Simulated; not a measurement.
# Single-point calculation, with input and output: PtTe2

PtTe2 (P-3m1, 3 atoms in the cell), computed with DFT PBEsol, scalar-relativistic, plane waves, PAW, PAW set soft_1, no spin polarisation.

The structure derives from an entry of the Crystallography Open Database. Figures and captions count atoms from 1; the log counts them from 0 in places.

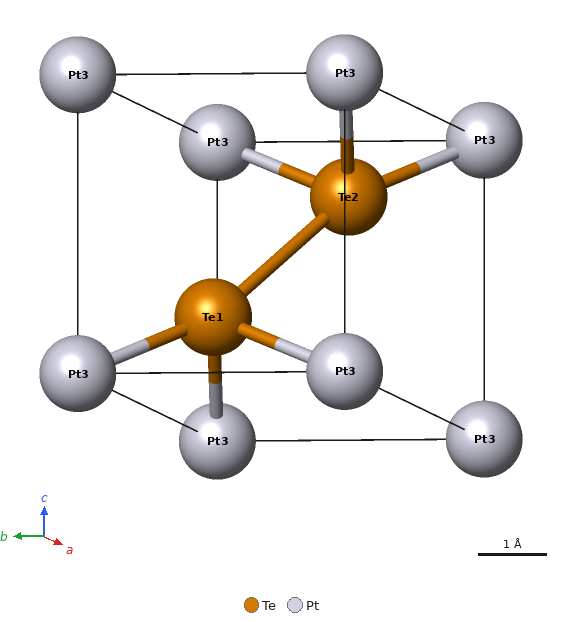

Figure 1. The structure as given in the input (ball-and-stick view of the cell of the calculation, seen at an oblique angle; atoms are numbered from 1 in the order of the input).

## The input
```yaml
crystal:
  lattice:
    - [3.9809070132, 0.0, 0.0]
    - [-1.9904535066, 3.4475666036, 0.0]
    - [0.0, 0.0, 4.6664192009]
  atoms:
    - { symbol: Te, position: [0.3333333333, 0.6666666667, 0.2620275194] }
    - { symbol: Te, position: [0.6666666667, 0.3333333333, 0.7379724806] }
    - { symbol: Pt, position: [0.0, 0.0, 0.0] }
basis:
  ecutwfc: 420
kpoints:
  mp_grid: { grid: [12, 12, 8] }
hamiltonian:
  xc: pbesol
  pseudopotentials: { kind: paw, paw: { folder: soft_1 } }
scf:
  occupations: { method: gaussian, width: 0.15 }
output:
  forces: true
  stress: true
  eigenvalues: true
  write_density: true
  write_potential: true
  elf: true
  volumetric_format: npy
```

Machine: 1 thread of AMD EPYC (Zen 5), 64 GiB of memory available, shared host.

Launch command:
```bash
dft run input.yaml --threads 1 --pin off --max-ram 2048MiB --backend cpu --events-out ev --progress --plain --runs-dir out
```

## The program's output
```
Warning: [file] the record states the generating functional pbe (its physics header spells it `PBE`), which answers neither for hamiltonian.xc's functional nor for the pbesol family's — results may be inconsistent (PPs are generated against a specific XC)
Warning: [file] the record states the generating functional pbe (its physics header spells it `PBE`), which answers neither for hamiltonian.xc's functional nor for the pbesol family's — results may be inconsistent (PPs are generated against a specific XC)
Engine: dft, x86_64-unknown-linux-gnu
Pseudopotentials: kind: paw
Pseudopotential: Te, paw, valence charge 16, recommended cutoff 420 eV (normal), [file]
Pseudopotential: Pt, paw, valence charge 18, recommended cutoff 420 eV (normal), [file]
Functional definition: PBEsol
  exchange = pbesol_x
  correlation = pbesol_c
Crystal: 3 atoms, lattice volume = 64.044 Å³
Basis set: ecut = 420 eV, 1287 PW (Γ), exchange–correlation on 54×54×64 points (8 copies of the dense FFT grid, shifted against one another)
Bands: 30, of which v1, the nominal top of the filled ones, is band 25 counted from 1 (24 counted from 0)
Symmetry: 12 space group operations
Space group: P-3m1 (ITA 164), of the structure as read, at distance tolerance 4.0e-5 Å
k-points: 131 of 1152
Non-local potential: Te, projectors of the file, l = 0: 2, l = 1: 2, l = 2: 2, l = 3: 1
Non-local potential: Pt, projectors of the file, l = 0: 3, l = 1: 2, l = 2: 2, l = 3: 1
PAW form: soft (Blöchl's): semilocal exchange-correlation on the pseudo side does not see the compensation charge
PAW frozen core: Te, regenerated for the run's functional, and the local potential with it (the file was generated under x = pbe(κ = 0.804, μ = 0.2195149727645171), c = pbe(β = 0.06672455060314922))
PAW frozen core: Pt, regenerated for the run's functional, and the local potential with it (the file was generated under x = pbe(κ = 0.804, μ = 0.2195149727645171), c = pbe(β = 0.06672455060314922))
PAW one-centre angular grid: Te, 590 points (default); XC on 64 Gauss nodes
PAW one-centre angular grid: Pt, 590 points (default); XC on 64 Gauss nodes
Initial density: superposition of atomic densities (chi_scale 0.1, normalization cell, long waves kept (reshape's long-wave potential 0.00 eV rms))
Initial wavefunctions: pseudopotential atomic-orbital guess
Functional: x = pbesol(κ = 0.804, μ = 0.12345679012345678), c = pbesol(β = 0.046)
SCF iter   1: F=—  HF=-26190.398656 eV  |F-HF|=—  |Δ(HF+E_count)|=         —  Δρ=8.02e-2  dr2=5.21e0  ethr=3.10e-3  ⟨swp⟩=7.2  Hψ=18100  notcnv=0
preconditioner: auto → Kerker (q_TF=auto, 2.618 Å⁻¹)  [metal: Δε(μ)=0.115 eV  Ē_g=9.563 eV  σ=0.150 eV  W_gap=0.37  n_scr=20 (ndim 8)  ℏωp=21.8 eV  f_vac=0.000  D(μ)=0.39/eV (n_scr^D=0)]
SCF iter   2: F=—  HF=-26189.411283 eV  |F-HF|=—  |Δ(HF+E_count)|=   9.87e-1  Δρ=1.90e-2  dr2=1.06e-1  ethr=3.10e-3  ⟨swp⟩=3.0  Hψ=9447  notcnv=0  defer=66
SCF iter   3: F=—  HF=-26189.418812 eV  |F-HF|=—  |Δ(HF+E_count)|=   7.53e-3  Δρ=9.86e-3  dr2=3.23e-2  ethr=2.13e-4  ⟨swp⟩=1.1  Hψ=4400  notcnv=0  defer=63
SCF iter   4: F=—  HF=-26189.421597 eV  |F-HF|=—  |Δ(HF+E_count)|=   2.79e-3  Δρ=2.09e-3  dr2=2.23e-3  ethr=6.46e-5  ⟨swp⟩=1.0  Hψ=3863  notcnv=0  defer=63
SCF iter   5: F=—  HF=-26189.421444 eV  |F-HF|=—  |Δ(HF+E_count)|=   1.53e-4  Δρ=3.96e-4  dr2=1.31e-4  ethr=4.46e-6  ⟨swp⟩=2.1  Hψ=5475  notcnv=0  defer=63
SCF iter   6: F=—  HF=-26189.421436 eV  |F-HF|=—  |Δ(HF+E_count)|=   7.86e-6  Δρ=1.45e-4  dr2=1.95e-5  ethr=2.62e-7  ⟨swp⟩=2.6  Hψ=6806  notcnv=0  defer=63
SCF iter   7: F=—  HF=-26189.421435 eV  |F-HF|=—  |Δ(HF+E_count)|=   4.66e-7  Δρ=4.02e-5  dr2=1.54e-6  ethr=3.91e-8  ⟨swp⟩=2.3  Hψ=5325  notcnv=0  defer=63
SCF iter   8: F=—  HF=-26189.421435 eV  |F-HF|=—  |Δ(HF+E_count)|=   1.33e-7  Δρ=1.08e-5  dr2=1.44e-7  ethr=3.07e-9  ⟨swp⟩=2.0  Hψ=5278  notcnv=0  defer=63
SCF iter   9: F=-26189.421435 eV  HF=-26189.421435 eV  |F-HF|=5.41e-9  |Δ(HF+E_count)|=   1.16e-8  Δρ=4.06e-6  dr2=1.81e-8  ethr=2.00e-10  ⟨swp⟩=12.5  Hψ=28308  notcnv=0
SCF 1 converged in 9 iterations: F = -26189.421435 eV  dr2 = 1.81e-8
  greatest PAW one-centre occupation: 1.000 electrons in one spin orbital (limit 2), on the Pt atom at site 2 (counted from 0), in its partial waves of l = 0
```

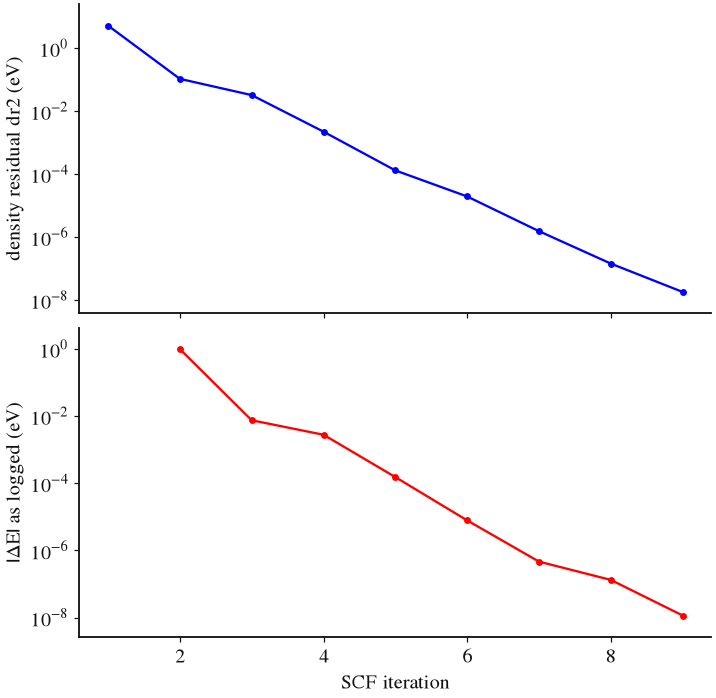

Figure 2. Convergence of the self-consistent field: density residual dr2 and size of the energy change against the SCF iteration. The residual falls at every step.

```
SCF converged after 9 iterations
Free energy (F): -26189.421435 eV
Harris-Foulkes:  -26189.421435 eV  (|F-HF|=5.41e-9)
Internal energy: -26189.411143 eV  (E = F + TS)
E sigma→0 (E₀):  -26189.416289 eV
Entropy (-TS):   -0.010292 eV (-3.431 meV/atom)
Fermi energy:    16.523318 eV
--- Per-component energies (eV) ---
  E_band       = -584.468852
  E_kinetic    = 953.034260
  E_local      = -4657.314827  (includes V_loc(G=0)·N_el)
  E_nonlocal   = 343.911609
  E_hartree    = 2185.748232
  E_xc         = -479.753832
  E_vxc        = -482.253412  (∫ρ·V_xc dr)
  E_paw        = -18533.715284  (= ΣΔE_a)
  E_vpaw       = -1113.349492  (= ΣTr[D̂ρ^β])
  E_aug_tail   = 0.001294  (compensation charges beyond the density's cutoff)
  E_ewald      = -6002.359248
  E_core_change = 1.036654  (= ΣΔE_core)
  E_smearing   = -0.010292  (= −TS)
  E_closure    = 0.000000  (closes the sum)
  Σ components = -26189.421435   (vs F -26189.421435, Δ=0.00e0)
--- Forces (eV/Å), atoms counted from 1 ---
  atom   1  Te    -0.00000000     0.00000000     1.35538350
  atom   2  Te     0.00000000     0.00000000    -1.35538350
  atom   3  Pt    -0.00000000    -0.00000000     0.00000000
  max |Σ_I F_I| component: 8.41e-30 eV/Å
--- Stress (GPa, compression-positive) ---
       16.162565      -0.000000      -0.000000
       -0.000000      16.162565      -0.000000
       -0.000000      -0.000000      16.449405
  P = ⅓ Tr σ = 16.2582 GPa (162.582 kbar)
--- Band table (eV; the first three rows and the last of 131) ---
  k-point 0: bands = ["-83.2006", "-37.4201", "-37.4201", "-37.2230", "-21.2965", "-21.2965", "-21.2678", "-21.2619", "-21.2619", "-21.2617", "-21.2617", "-21.2498", "-21.2389", "-21.2389", "1.1502", "6.1122", "8.9323", "9.6831", "9.6831", "12.1153", "12.1153", "13.6757", "15.7111", "15.7111", "17.1885", "17.1885", "18.1924", "18.5217", "21.0709", "22.3048"]
  k-point 1: bands = ["-83.2006", "-37.4201", "-37.4201", "-37.2230", "-21.2956", "-21.2956", "-21.2673", "-21.2658", "-21.2658", "-21.2583", "-21.2583", "-21.2503", "-21.2394", "-21.2394", "1.2496", "5.6175", "9.4602", "9.7077", "9.7077", "12.0987", "12.0987", "13.7098", "15.5185", "15.5185", "17.4501", "17.4501", "17.9901", "18.4492", "21.3346", "22.1731"]
  k-point 2: bands = ["-83.2006", "-37.4201", "-37.4201", "-37.2231", "-21.2930", "-21.2930", "-21.2699", "-21.2699", "-21.2657", "-21.2556", "-21.2556", "-21.2515", "-21.2406", "-21.2406", "1.5422", "4.6813", "9.7685", "9.7685", "10.4661", "12.0621", "12.0621", "13.8147", "15.1558", "15.1558", "16.9661", "18.0314", "18.0314", "19.1143", "21.7824", "21.8140"]
  k-point 130: bands = ["-83.2006", "-37.4230", "-37.4230", "-37.2228", "-21.2818", "-21.2766", "-21.2766", "-21.2614", "-21.2604", "-21.2600", "-21.2600", "-21.2536", "-21.2477", "-21.2477", "4.1026", "4.1026", "9.2270", "9.2270", "9.7744", "11.5217", "12.0048", "12.0048", "12.5338", "13.3420", "13.3420", "19.9123", "19.9123", "22.6241", "23.0391", "24.2251"]
```

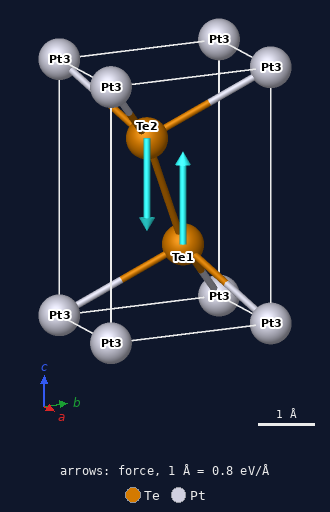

Figure 3. Forces on the atoms as teal arrows (ball-and-stick view of the cell of the calculation, seen slightly off an axis; atoms are numbered from 1 in the order of the input). The largest act on Te1, Te2 (1.36 eV/Å). The geometry is not a stationary point of this energy.

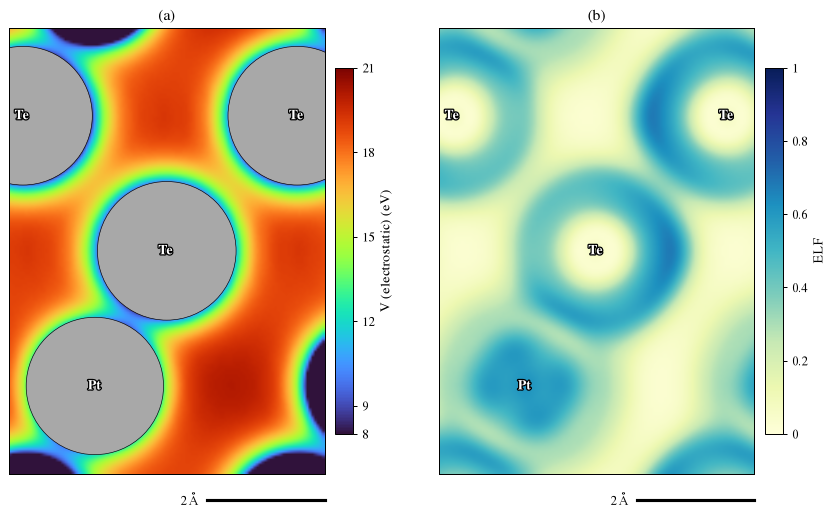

Figure 4. (a) electrostatic potential (local pseudopotential plus Hartree) felt by an electron; (b) electron localisation function on the (110) plane of the conventional cell. Grey discs, where drawn, cover atomic cores. The section cuts through Te and Pt sites. Te–Pt (2.60 Å): the ELF is about 0.50 at the midpoint. Te–Te (3.20 Å): the ELF peaks at about 0.60 in the valence shell of Te, 1.2 Å from its nucleus, and drops to about 0.35 between the two atoms. The strong features right at Pt lie inside the PAW spheres (semicore, d or f shells) and say nothing about bonding. Outside the cores the potential energy rises away from the atoms and is highest about 2.3 Å from the nearest atoms; outside the discs it spans about 11 eV, and its zero is arbitrary. In a PAW calculation such maps are meaningful between the atoms, not at the nuclei.

## Summary

| quantity | value |
| --- | --- |
| outcome | converged |
| space group (tolerance 0.01 Å) | P-3m1 (164) |
| electrons treated | 50 |
| free energy | −26189.4214 eV |
| Fermi energy | 16.523 eV |
| gap on the k-point mesh | none (metallic) |
| pressure | 16.26 GPa |
| largest force (length of the vector) | 1.355 eV/Å |
| wall time | 5.2 s |
| peak memory | 0.5 GiB |

The program warns: the PAW datasets were made with another functional. Spin–orbit coupling is left out, which matters for Pt. The cell is under a pressure of 16.3 GPa at this level, so it is not at its equilibrium volume.
